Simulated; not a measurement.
## Geometry relaxation of ZrSe2 (part 1 of 2)

ZrSe2 (P-3m1, 3 atoms in the cell), computed with DFT, PBE, plane waves, PAW, Ueff = 20 eV on Zr d, no spin polarisation.

The structure comes from a database or a generator, so it may or may not be a known phase. Some settings of this run were made unusual or wrong on purpose. Figures and captions count atoms from 1; the log counts them from 0 in places.

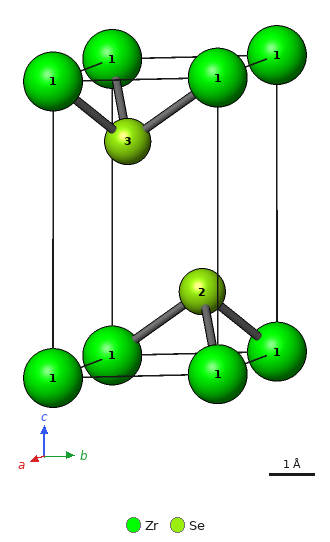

Figure 1. The structure as given in the input (ball-and-stick view of the cell of the calculation, seen slightly off an axis; atoms are numbered from 1 in the order of the input).

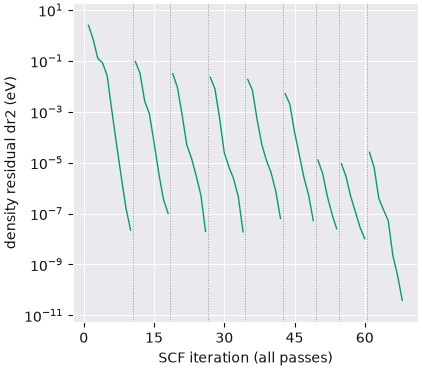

Figure 2. Convergence of the self-consistent field: density residual dr2 against the SCF iteration. The dotted lines part the SCF passes of the relaxation: geometry steps, rejected trials and re-solves on a re-selected basis. The 9 passes take 5 to 10 iterations each, 68 in all.

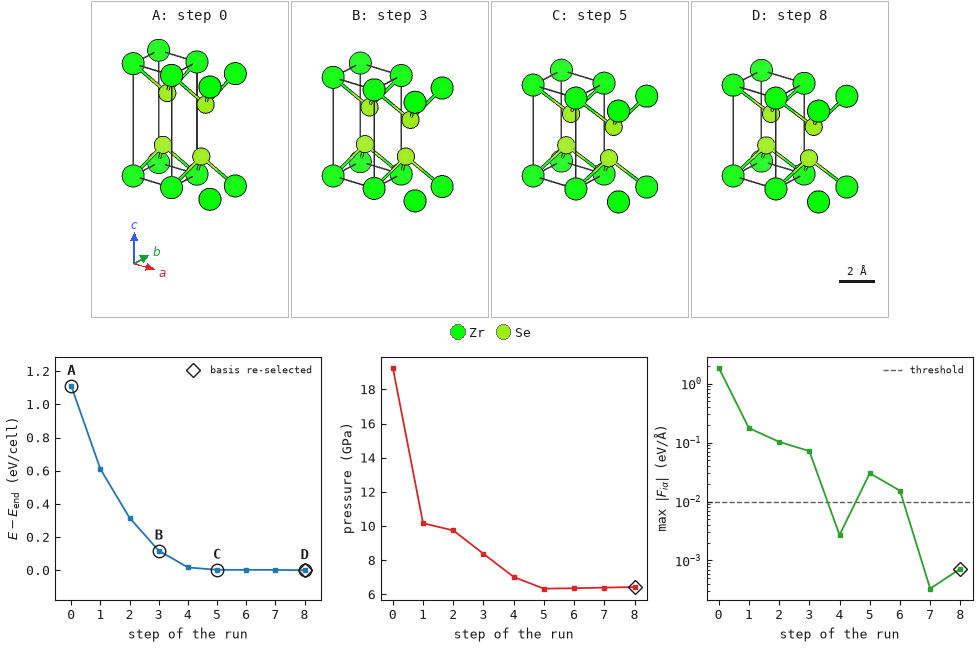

Figure 3. Frames of the relaxation (ball-and-stick view of the cell of the calculation, repeated 2 × 1 × 1, seen slightly off an axis) above the curves, on which the letters mark them (the first geometry is step 0 here and step 1 in the log).

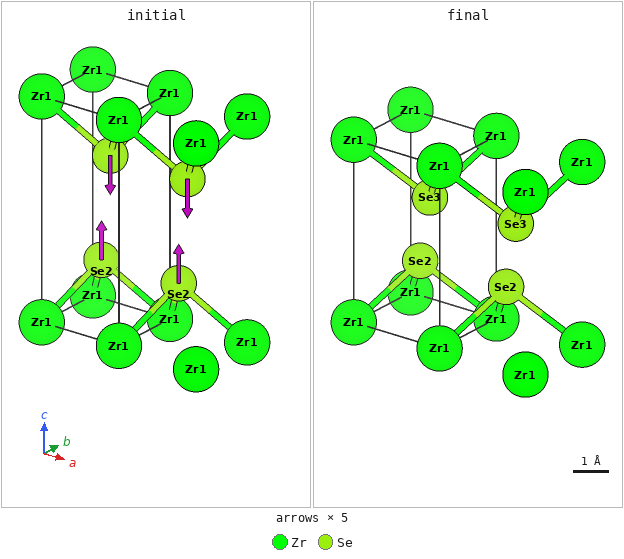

Figure 4. Before (left) and after (right) the relaxation, at one scale (ball-and-stick view of the cell of the calculation, repeated 2 × 1 × 1, seen slightly off an axis). The pink arrows give the displacements (without the part carried along by the change of the cell), magnified 5 times. The largest moves relative to the cell, 0.24 Å, are those of Se2 and Se3. Zr stays in place. The drawn cell changes at constant volume: a = b 3.760 → 4.182 Å (+11.2 %), c 6.755 → 5.461 Å (−19.2 %). Distances before and after: Zr1–Se2 2.677 → 2.845 Å. Among the angles that change: Se2–Zr1–Se3 90.8° → 85.4°, Zr1–Se3–Zr1 89.2° → 94.6°, Se2–Zr1–Se2 89.2° → 94.6°. The space group stays P-3m1 (No. 164). The energy falls by 1.108 eV per cell of the calculation in 7 geometry steps. The largest force component goes from 1.9 to 0.00073 eV/Å. The pressure goes from 19.28 to 6.43 GPa. A last SCF at the same geometry on a re-selected plane-wave basis shifts the energy by −2.2 meV per cell of the calculation. (Atoms are counted from 1 in the order of the input.)

These pictures come from the run below.

**Input file**
```yaml
crystal:
  lattice:
    - [3.7600563343, 0.0, 0.0]
    - [-1.8800281671, 3.2563043051, 0.0]
    - [0.0, 0.0, 6.754703281]
  atoms:
    - { symbol: Zr, position: [0.0, 0.0, 0.0] }
    - { symbol: Se, position: [0.3333333333, 0.6666666667, 0.2320013271] }
    - { symbol: Se, position: [0.6666666667, 0.3333333333, 0.7679986729] }
basis:
  ecutwfc: 420
kpoints:
  mp_grid: { grid: [12, 12, 6] }
hamiltonian:
  xc: pbe
  hubbard: { sites: [{ species: Zr, l: d, u_eff: 20.0 }] }
scf:
  occupations: { method: gaussian, width: 0.02 }
  max_iter: 75
output:
  forces: true
  eigenvalues: true
  stress: true
relax:
  adjacent_minimum: "off"
  f_tol: 0.01
  max_steps: 30
  cell: { stress_tol: 0.1, fix: [volume] }
```

Run as:
```bash
dft run input.yaml --threads 1 --pin off --max-ram 2560MiB --backend cpu --events-out ev --progress --plain --runs-dir out
```

**Output**
```
The last accepted step is kept in [file] (removed where the run ends without a failure and the disk answers)
Zr: projections on atomic orbitals take those of the free atom [Ar 3d10] 4s2 4p6 4d2 5s2, of charge +0.00 (hamiltonian.pseudopotentials.projection_atoms); the dataset's partial waves leave at most 4.4e-6 of an orbital's norm unspanned inside its sphere
Se: projections on atomic orbitals take those of the free atom [Ar] 3d10 4s2 4p4, of charge +0.00 (hamiltonian.pseudopotentials.projection_atoms); the dataset's partial waves leave at most 2.3e-6 of an orbital's norm unspanned inside its sphere
Engine: dft, x86_64-unknown-linux-gnu
Pseudopotentials: kind: paw
Pseudopotential: Zr, paw, valence charge 12, recommended cutoff 420 eV (normal), Zr.paw
Pseudopotential: Se, paw, valence charge 16, recommended cutoff 420 eV (normal), Se.paw
Functional definition: PBE
  parameter kappa = 0.804
  parameter beta = 0.06672455060314922
  exchange = pbe_x(kappa = kappa, mu = beta*pi^2/3)
  correlation = pbe_c(beta = beta)
Crystal: 3 atoms, lattice volume = 82.704 Å³
Basis set: ecut = 420 eV, 1619 PW (Γ), exchange–correlation on 54×54×96 points (8 copies of the dense FFT grid, shifted against one another)
Bands: 27, of which v1, the nominal top of the filled ones, is band 22 counted from 1 (21 counted from 0)
Symmetry: 12 space group operations
Space group: P-3m1 (ITA 164), of the structure as read, at distance tolerance 4.4e-5 Å
k-points: 100 of 864
Non-local potential: Zr, projectors of the file, l = 0: 3, l = 1: 2, l = 2: 2, l = 3: 2
Non-local potential: Se, projectors of the file, l = 0: 2, l = 1: 2, l = 2: 3, l = 3: 1
PAW form: soft (Blöchl's): semilocal exchange-correlation on the pseudo side does not see the compensation charge
PAW one-centre angular grid: Zr, 590 points (default); XC on 64 Gauss nodes
PAW one-centre angular grid: Se, 590 points (default); XC on 64 Gauss nodes
Initial density: superposition of atomic densities (chi_scale 0.1, normalization cell, long waves of neutral atoms under a Hubbard term (reshape's long-wave potential 0.13 eV rms, cloud 2.95 Å wide))
Initial wavefunctions: pseudopotential atomic-orbital guess
Functional: x = pbe(κ = 0.804, μ = 0.2195149727645171), c = pbe(β = 0.06672455060314922)
SCF iter   1: F=—  HF=-15110.446146 eV  |F-HF|=—  |Δ(HF+E_count)|=         —  Δρ=5.15e-2  dr2=2.51e0  ethr=3.10e-3  ⟨swp⟩=6.3  Hψ=11505  notcnv=0
preconditioner: auto → Resta (q_TF=auto, 2.456 Å⁻¹)  ε∞=3.6  [insulator: Δε(μ)=4.064 eV  Ē_g=10.173 eV  σ=0.020 eV  W_gap=1.00  n_scr=22 (ndim 8)  ℏωp=16.3 eV  f_vac=0.124  D(μ)=0.00/eV (n_scr^D=0)  ε∞_Penn≈3.6]
SCF iter   2: F=—  HF=-15110.644443 eV  |F-HF|=—  |Δ(HF+E_count)|=   1.98e-1  Δρ=2.97e-2  dr2=7.07e-1  ethr=3.10e-3  ⟨swp⟩=2.1  Hψ=4280  notcnv=0  defer=100
SCF iter   3: F=—  HF=-15111.167714 eV  |F-HF|=—  |Δ(HF+E_count)|=   5.23e-1  Δρ=9.77e-3  dr2=1.24e-1  ethr=1.61e-3  ⟨swp⟩=4.8  Hψ=9398  notcnv=0  defer=99
SCF iter   4: F=—  HF=-15111.282065 eV  |F-HF|=—  |Δ(HF+E_count)|=   1.14e-1  Δρ=7.45e-3  dr2=8.34e-2  ethr=2.81e-4  ⟨swp⟩=3.7  Hψ=6840  notcnv=0  defer=100
SCF iter   5: F=—  HF=-15111.367185 eV  |F-HF|=—  |Δ(HF+E_count)|=   8.51e-2  Δρ=3.99e-3  dr2=2.56e-2  ethr=1.90e-4  ⟨swp⟩=4.3  Hψ=7483  notcnv=0  defer=100
SCF iter   6: F=—  HF=-15111.358576 eV  |F-HF|=—  |Δ(HF+E_count)|=   8.61e-3  Δρ=9.48e-4  dr2=1.07e-3  ethr=5.82e-5  ⟨swp⟩=3.0  Hψ=6010  notcnv=0  defer=100
SCF iter   7: F=—  HF=-15111.358700 eV  |F-HF|=—  |Δ(HF+E_count)|=   1.24e-4  Δρ=2.07e-4  dr2=5.16e-5  ethr=2.44e-6  ⟨swp⟩=2.8  Hψ=4387  notcnv=0  defer=100
SCF iter   8: F=—  HF=-15111.358711 eV  |F-HF|=—  |Δ(HF+E_count)|=   1.12e-5  Δρ=4.86e-5  dr2=2.77e-6  ethr=1.17e-7  ⟨swp⟩=2.0  Hψ=4255  notcnv=0  defer=100
SCF iter   9: F=—  HF=-15111.358716 eV  |F-HF|=—  |Δ(HF+E_count)|=   4.07e-6  Δρ=1.13e-5  dr2=1.67e-7  ethr=6.30e-9  ⟨swp⟩=3.0  Hψ=5328  notcnv=0  defer=100
SCF iter  10: F=-15111.358716 eV  HF=-15111.358716 eV  |F-HF|=2.92e-8  |Δ(HF+E_count)|=   3.27e-7  Δρ=4.11e-6  dr2=2.23e-8  ethr=2.27e-10  ⟨swp⟩=12.6  Hψ=13816  notcnv=0
SCF 1 converged in 10 iterations: F = -15111.358716 eV  dr2 = 2.23e-8
  greatest PAW one-centre occupation: 1.000 electrons in one spin orbital (limit 2), on the Se atom at site 2 (counted from 0), in its partial waves of l = 2
relax step   1: F+E_penalty+E_count = -15111.35871586 eV  Δ(F+E_penalty+E_count) = +0.000e0 eV  max|allowed force component| = 1.865e0 eV/Å  Δτ_max = 0.0000 Å  P = +19.278 GPa  Ω = 82.704 Å³  fix = [volume]  reactions: volume +19.278 GPa  (10 SCF iters, dr2 threshold 1.00e-7 eV, accepted)
Basis set: ecut = 420 eV, 1629 PW (Γ), exchange–correlation on 54×54×96 points (8 copies of the dense FFT grid, shifted against one another)
Initial density: handed on by an earlier stage of this run
Initial wavefunctions: those handed on with the density
iter 1 solved again at ethr=2.09e-4 eV; its pass at ethr=3.10e-3 eV (dr2=9.21e-2 eV) is discarded
SCF iter   1: F=—  HF=-15111.878148 eV  |F-HF|=—  |Δ(HF+E_count)|=         —  Δρ=1.39e-2  dr2=9.43e-2  ethr=2.09e-4  ⟨swp⟩=1.1  Hψ=18064  notcnv=0
preconditioner: auto → Resta (q_TF=auto, 2.456 Å⁻¹)  ε∞=3.8  [insulator: Δε(μ)=3.100 eV  Ē_g=9.809 eV  σ=0.020 eV  W_gap=1.00  n_scr=22 (ndim 8)  ℏωp=16.3 eV  f_vac=0.065  D(μ)=0.00/eV (n_scr^D=0)  ε∞_Penn≈3.8]
SCF iter   2: F=—  HF=-15111.858602 eV  |F-HF|=—  |Δ(HF+E_count)|=   1.95e-2  Δρ=7.01e-3  dr2=3.30e-2  ethr=2.09e-4  ⟨swp⟩=3.2  Hψ=4544  notcnv=0
SCF iter   3: F=—  HF=-15111.858572 eV  |F-HF|=—  |Δ(HF+E_count)|=   3.00e-5  Δρ=1.51e-3  dr2=2.64e-3  ethr=7.51e-5  ⟨swp⟩=4.1  Hψ=6308  notcnv=0  defer=1
SCF iter   4: F=—  HF=-15111.859445 eV  |F-HF|=—  |Δ(HF+E_count)|=   8.73e-4  Δρ=7.37e-4  dr2=8.36e-4  ethr=6.00e-6  ⟨swp⟩=2.8  Hψ=5531  notcnv=0  defer=11
SCF iter   5: F=—  HF=-15111.859449 eV  |F-HF|=—  |Δ(HF+E_count)|=   3.66e-6  Δρ=2.31e-4  dr2=6.17e-5  ethr=1.90e-6  ⟨swp⟩=2.9  Hψ=5834  notcnv=0  defer=21
SCF iter   6: F=—  HF=-15111.859474 eV  |F-HF|=—  |Δ(HF+E_count)|=   2.54e-5  Δρ=8.14e-5  dr2=3.93e-6  ethr=1.40e-7  ⟨swp⟩=2.9  Hψ=5571  notcnv=0  defer=22
SCF iter   7: F=—  HF=-15111.859480 eV  |F-HF|=—  |Δ(HF+E_count)|=   5.95e-6  Δρ=2.18e-5  dr2=3.66e-7  ethr=8.93e-9  ⟨swp⟩=2.5  Hψ=4886  notcnv=0  defer=22
SCF iter   8: F=-15111.859484 eV  HF=-15111.859484 eV  |F-HF|=1.19e-7  |Δ(HF+E_count)|=   3.55e-6  Δρ=9.73e-6  dr2=1.01e-7  ethr=6.82e-10  ⟨swp⟩=9.2  Hψ=13907  notcnv=0
SCF 2 converged in 8 iterations: F = -15111.859484 eV  dr2 = 1.01e-7
relax step   2: F+E_penalty+E_count = -15111.85948381 eV  Δ(F+E_penalty+E_count) = -5.008e-1 eV  max|allowed force component| = 1.758e-1 eV/Å  Δτ_max = 0.1994 Å  P = +10.168 GPa  Ω = 82.704 Å³  energy of the carried Pulay correction = +1.396e-17 eV  fix = [volume]  reactions: volume +10.168 GPa  (8 SCF iters, dr2 threshold 3.00e-7 eV, accepted)
Basis set: ecut = 420 eV, 1641 PW (Γ), exchange–correlation on 54×54×96 points (8 copies of the dense FFT grid, shifted against one another)
iter 1 solved again at ethr=7.24e-5 eV; its pass at ethr=3.10e-3 eV (dr2=3.18e-2 eV) is discarded
SCF iter   1: F=—  HF=-15112.151035 eV  |F-HF|=—  |Δ(HF+E_count)|=         —  Δρ=4.43e-3  dr2=3.14e-2  ethr=7.24e-5  ⟨swp⟩=2.1  Hψ=21952  notcnv=0
preconditioner: auto → Resta (q_TF=auto, 2.456 Å⁻¹)  ε∞=3.7  [insulator: Δε(μ)=3.295 eV  Ē_g=9.853 eV  σ=0.020 eV  W_gap=1.00  n_scr=22 (ndim 8)  ℏωp=16.3 eV  f_vac=0.056  D(μ)=0.00/eV (n_scr^D=0)  ε∞_Penn≈3.7]
SCF iter   2: F=—  HF=-15112.150830 eV  |F-HF|=—  |Δ(HF+E_count)|=   2.05e-4  Δρ=2.52e-3  dr2=8.94e-3  ethr=7.14e-5  ⟨swp⟩=3.5  Hψ=4133  notcnv=0
SCF iter   3: F=—  HF=-15112.153029 eV  |F-HF|=—  |Δ(HF+E_count)|=   2.20e-3  Δρ=7.62e-4  dr2=7.46e-4  ethr=2.03e-5  ⟨swp⟩=4.0  Hψ=5355  notcnv=0  defer=4
SCF iter   4: F=—  HF=-15112.153563 eV  |F-HF|=—  |Δ(HF+E_count)|=   5.34e-4  Δρ=2.27e-4  dr2=4.90e-5  ethr=1.70e-6  ⟨swp⟩=3.3  Hψ=6243  notcnv=0  defer=14
SCF iter   5: F=—  HF=-15112.153547 eV  |F-HF|=—  |Δ(HF+E_count)|=   1.64e-5  Δρ=1.30e-4  dr2=1.49e-5  ethr=1.11e-7  ⟨swp⟩=3.1  Hψ=5578  notcnv=0  defer=14
SCF iter   6: F=—  HF=-15112.153553 eV  |F-HF|=—  |Δ(HF+E_count)|=   6.16e-6  Δρ=4.72e-5  dr2=3.05e-6  ethr=3.39e-8  ⟨swp⟩=2.9  Hψ=5166  notcnv=0  defer=14
SCF iter   7: F=—  HF=-15112.153554 eV  |F-HF|=—  |Δ(HF+E_count)|=   1.17e-6  Δρ=1.69e-5  dr2=5.32e-7  ethr=6.93e-9  ⟨swp⟩=2.2  Hψ=3811  notcnv=0  defer=14
SCF iter   8: F=-15112.153555 eV  HF=-15112.153555 eV  |F-HF|=2.82e-8  |Δ(HF+E_count)|=   7.20e-7  Δρ=6.05e-6  dr2=1.99e-8  ethr=6.82e-10  ⟨swp⟩=9.1  Hψ=15337  notcnv=0
SCF 3 converged in 8 iterations: F = -15112.153555 eV  dr2 = 1.99e-8
relax step   3: F+E_penalty+E_count = -15112.15355481 eV  Δ(F+E_penalty+E_count) = -2.941e-1 eV  max|allowed force component| = 1.028e-1 eV/Å  Δτ_max = 0.0105 Å  P = +9.745 GPa  Ω = 82.704 Å³  energy of the carried Pulay correction = +3.489e-18 eV  fix = [volume]  reactions: volume +9.745 GPa  (8 SCF iters, dr2 threshold 3.00e-7 eV, accepted)
Basis set: ecut = 420 eV, 1627 PW (Γ), exchange–correlation on 54×54×96 points (8 copies of the dense FFT grid, shifted against one another)
iter 1 solved again at ethr=5.23e-5 eV; its pass at ethr=3.10e-3 eV (dr2=2.30e-2 eV) is discarded
SCF iter   1: F=—  HF=-15112.346355 eV  |F-HF|=—  |Δ(HF+E_count)|=         —  Δρ=4.63e-3  dr2=2.28e-2  ethr=5.23e-5  ⟨swp⟩=2.1  Hψ=22834  notcnv=0
preconditioner: auto → Resta (q_TF=auto, 2.456 Å⁻¹)  ε∞=3.8  [insulator: Δε(μ)=2.990 eV  Ē_g=9.755 eV  σ=0.020 eV  W_gap=1.00  n_scr=22 (ndim 8)  ℏωp=16.3 eV  f_vac=0.044  D(μ)=0.00/eV (n_scr^D=0)  ε∞_Penn≈3.8]
SCF iter   2: F=—  HF=-15112.348066 eV  |F-HF|=—  |Δ(HF+E_count)|=   1.71e-3  Δρ=2.69e-3  dr2=8.02e-3  ethr=5.17e-5  ⟨swp⟩=3.2  Hψ=3914  notcnv=0  defer=1
SCF iter   3: F=—  HF=-15112.350782 eV  |F-HF|=—  |Δ(HF+E_count)|=   2.72e-3  Δρ=6.92e-4  dr2=5.52e-4  ethr=1.82e-5  ⟨swp⟩=4.0  Hψ=5286  notcnv=0  defer=7
SCF iter   4: F=—  HF=-15112.351090 eV  |F-HF|=—  |Δ(HF+E_count)|=   3.08e-4  Δρ=1.60e-4  dr2=2.44e-5  ethr=1.25e-6  ⟨swp⟩=3.2  Hψ=6044  notcnv=0  defer=11
SCF iter   5: F=—  HF=-15112.351073 eV  |F-HF|=—  |Δ(HF+E_count)|=   1.66e-5  Δρ=8.90e-5  dr2=6.66e-6  ethr=5.55e-8  ⟨swp⟩=3.3  Hψ=5961  notcnv=0  defer=11
SCF iter   6: F=—  HF=-15112.351076 eV  |F-HF|=—  |Δ(HF+E_count)|=   2.92e-6  Δρ=3.86e-5  dr2=2.29e-6  ethr=1.51e-8  ⟨swp⟩=2.7  Hψ=4942  notcnv=0  defer=11
SCF iter   7: F=—  HF=-15112.351077 eV  |F-HF|=—  |Δ(HF+E_count)|=   1.16e-6  Δρ=1.58e-5  dr2=4.54e-7  ethr=5.21e-9  ⟨swp⟩=2.1  Hψ=3699  notcnv=0  defer=11
SCF iter   8: F=-15112.351078 eV  HF=-15112.351078 eV  |F-HF|=3.56e-8  |Δ(HF+E_count)|=   5.46e-7  Δρ=4.78e-6  dr2=1.92e-8  ethr=6.82e-10  ⟨swp⟩=9.0  Hψ=15151  notcnv=0
SCF 4 converged in 8 iterations: F = -15112.351078 eV  dr2 = 1.92e-8
relax step   4: F+E_penalty+E_count = -15112.35107799 eV  Δ(F+E_penalty+E_count) = -1.975e-1 eV  max|allowed force component| = 7.153e-2 eV/Å  Δτ_max = 0.0357 Å  P = +8.378 GPa  Ω = 82.704 Å³  energy of the carried Pulay correction = +6.978e-18 eV  fix = [volume]  reactions: volume +8.378 GPa  (8 SCF iters, dr2 threshold 3.00e-7 eV, accepted)
Basis set: ecut = 420 eV, 1615 PW (Γ), exchange–correlation on 54×54×96 points (8 copies of the dense FFT grid, shifted against one another)
iter 1 solved again at ethr=4.25e-5 eV; its pass at ethr=3.10e-3 eV (dr2=1.87e-2 eV) is discarded
SCF iter   1: F=—  HF=-15112.446943 eV  |F-HF|=—  |Δ(HF+E_count)|=         —  Δρ=4.52e-3  dr2=1.86e-2  ethr=4.25e-5  ⟨swp⟩=2.3  Hψ=22936  notcnv=0
preconditioner: auto → Resta (q_TF=auto, 2.456 Å⁻¹)  ε∞=3.9  [insulator: Δε(μ)=2.596 eV  Ē_g=9.616 eV  σ=0.020 eV  W_gap=1.00  n_scr=22 (ndim 8)  ℏωp=16.3 eV  f_vac=0.036  D(μ)=0.00/eV (n_scr^D=0)  ε∞_Penn≈3.9]
SCF iter   2: F=—  HF=-15112.449013 eV  |F-HF|=—  |Δ(HF+E_count)|=   2.07e-3  Δρ=2.64e-3  dr2=7.11e-3  ethr=4.22e-5  ⟨swp⟩=2.4  Hψ=3798  notcnv=0
SCF iter   3: F=—  HF=-15112.451900 eV  |F-HF|=—  |Δ(HF+E_count)|=   2.89e-3  Δρ=6.75e-4  dr2=5.03e-4  ethr=1.62e-5  ⟨swp⟩=3.8  Hψ=5290  notcnv=0  defer=1
SCF iter   4: F=—  HF=-15112.452104 eV  |F-HF|=—  |Δ(HF+E_count)|=   2.03e-4  Δρ=1.77e-4  dr2=5.24e-5  ethr=1.14e-6  ⟨swp⟩=3.1  Hψ=5859  notcnv=0  defer=2
SCF iter   5: F=—  HF=-15112.452099 eV  |F-HF|=—  |Δ(HF+E_count)|=   4.97e-6  Δρ=8.78e-5  dr2=1.23e-5  ethr=1.19e-7  ⟨swp⟩=3.0  Hψ=5268  notcnv=0  defer=3
SCF iter   6: F=—  HF=-15112.452100 eV  |F-HF|=—  |Δ(HF+E_count)|=   1.59e-6  Δρ=4.65e-5  dr2=3.99e-6  ethr=2.81e-8  ⟨swp⟩=2.0  Hψ=4794  notcnv=0  defer=3
SCF iter   7: F=—  HF=-15112.452101 eV  |F-HF|=—  |Δ(HF+E_count)|=   1.20e-6  Δρ=1.94e-5  dr2=7.35e-7  ethr=9.06e-9  ⟨swp⟩=3.0  Hψ=5560  notcnv=0  defer=3
SCF iter   8: F=-15112.452102 eV  HF=-15112.452102 eV  |F-HF|=2.17e-8  |Δ(HF+E_count)|=   5.48e-7  Δρ=5.98e-6  dr2=6.42e-8  ethr=6.82e-10  ⟨swp⟩=8.9  Hψ=15675  notcnv=0
SCF 5 converged in 8 iterations: F = -15112.452102 eV  dr2 = 6.42e-8
```

The run behind this (3 atoms in its input) needed 91 s of wall time on one thread of Intel Xeon 6975P-C (Granite Rapids), with a peak memory of 0.67 GiB. The host was shared, so the time is rough. The program was a development build.
